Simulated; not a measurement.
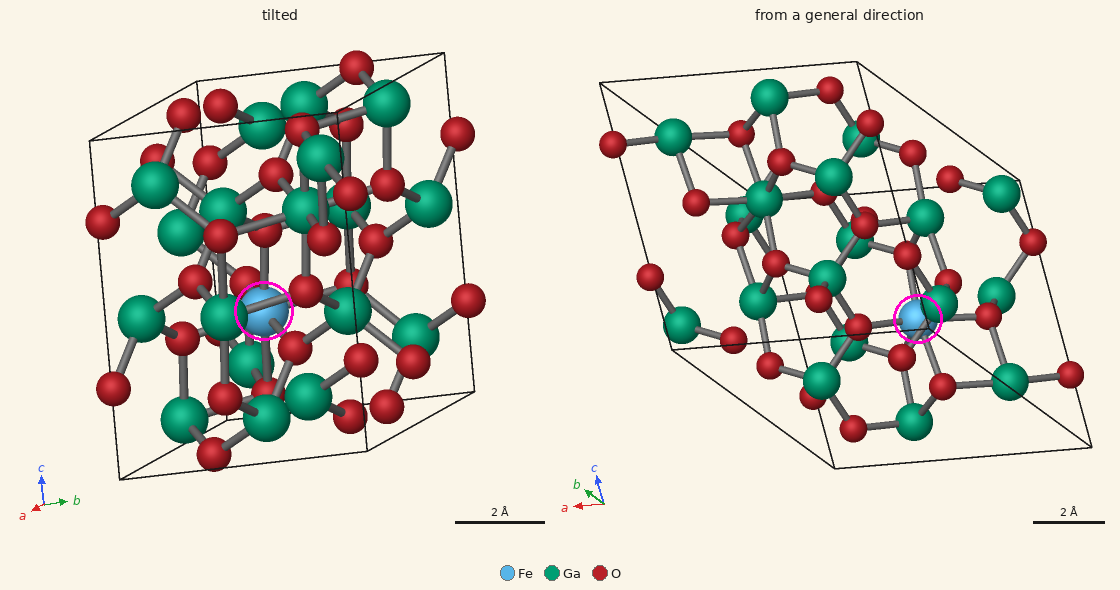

Shown here is a ball-and-stick view of the crystal, taken slightly off an axis and from a general direction. Lines trace the edges of the supercell. The host is Ga2O3, in a cell of 40 sites, and the cell is neutral. A ring marks the defect's site.

What kind of defect was put in?

Answer. Iron on a gallium site (a substitutional impurity). It is bonded to six O in a distorted octahedral arrangement at about 1.9 to 2.1 Å.

Computed with DFT PBEsol, scalar-relativistic, plane waves, PAW. Settings: E_cut = 420 eV, 2×2×2 k-mesh, Gaussian smearing of 0.01 eV, collinear spins.

Does the defect carry a magnetic moment?

Answer. Yes, 5.0 μB in the cell.

The atoms were relaxed in the host's cell with DFT PBEsol, scalar-relativistic, plane waves, PAW.

Cost: the PBEsol relaxation behind this (40 atoms in its input) took 14 min (wall time) on 4 threads of AMD EPYC (Zen 3), with a peak memory of 2.3 GiB. The machine was shared, and the program was a development build.
